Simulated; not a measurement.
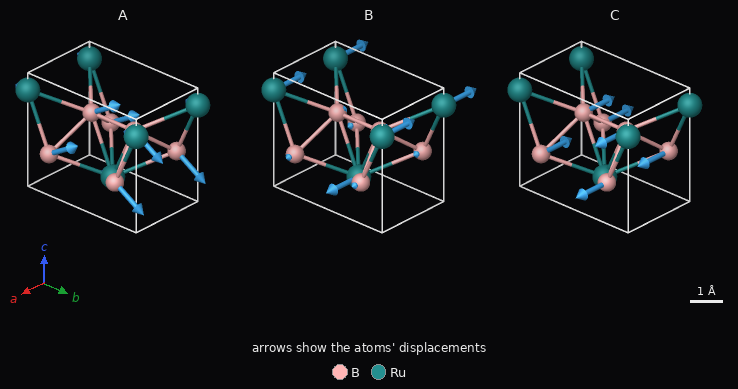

Modes of solid B2Ru, space group Pmmn (No. 59), at the zone centre. The blue arrows give the relative displacements of the atoms. A ball-and-stick model of the cell of the calculation, seen from a free direction.

All numbers below come from DFT PBE, scalar-relativistic, plane waves, PAW.

The frequencies depend somewhat on the k-mesh and the smearing.

### Which are infrared-active and which Raman-active?

A is B₂u, infrared-active by symmetry (416 cm⁻¹). B is B₂g, Raman-active by symmetry (137 cm⁻¹). C is A_u, silent by symmetry (neither infrared- nor Raman-active) (447 cm⁻¹). The crystal has a centre of inversion, so no mode is both. In a metal the free carriers screen the infrared response.

The PBE phonon run behind this took 12 min of wall time on one thread of Intel Xeon at 2.5 GHz (Skylake/Cascade Lake), with a peak memory of 1.7 GiB. The host was shared with other jobs. The program was a development build.
